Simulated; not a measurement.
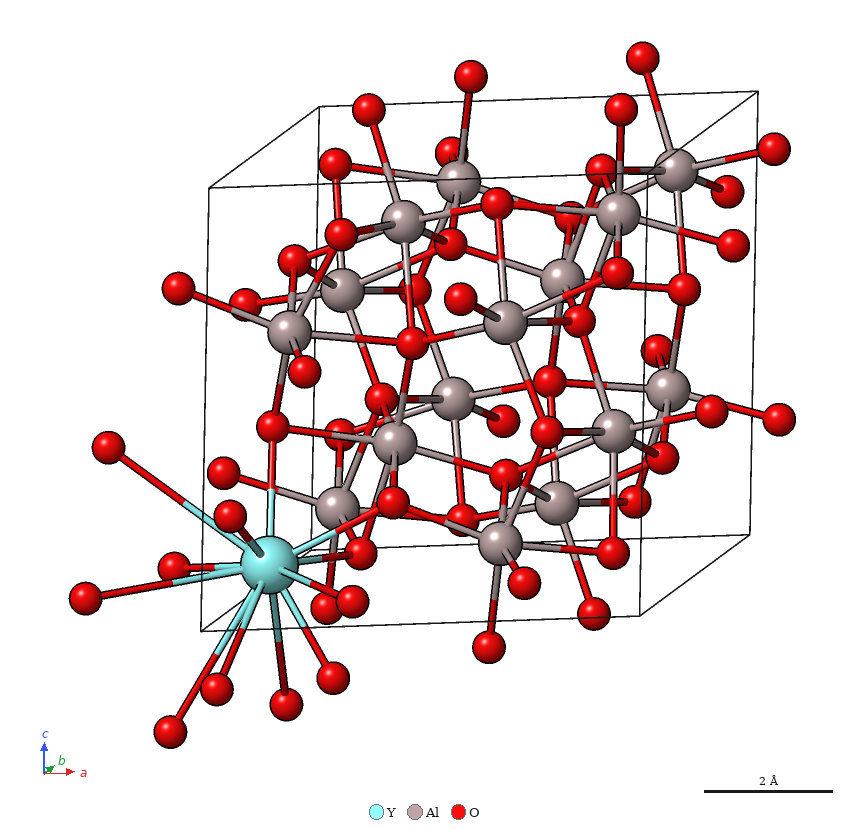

A ball-and-stick rendering, viewed slightly off an axis. The parallelepiped is the simulation cell. Some neighbours outside the box are added. Cell: a = 7.015 Å, b = 7.015 Å, c = 7.015 Å, α = 85.77°, β = 85.77°, γ = 85.77°.

Describe the arrangement of the atoms.

The material is YAl₁₅O₂₄. Space group: R3 (No. 146). Lattice: rhombohedral (trigonal R). In the cell are 1 Y, 15 Al, 24 O, which makes 1 formula unit. The neighbours of Al are six O in a distorted octahedral arrangement at about 1.8 to 2.1 Å. Not all metal-metal contacts are counted. The bonds build a three-dimensional framework.

It goes back to a structure listed in the Materials Project, repeated into a supercell with a point defect put in. The atoms were relaxed in a fixed cell with DFT PBEsol, scalar-relativistic, plane waves, PAW.

Cost: the PBEsol relaxation behind this (40 atoms in its input) took 14 s of wall time on 8 threads of Arm Neoverse V2, with a peak memory of 0.8 GiB. The host was shared, and the program was a development build.
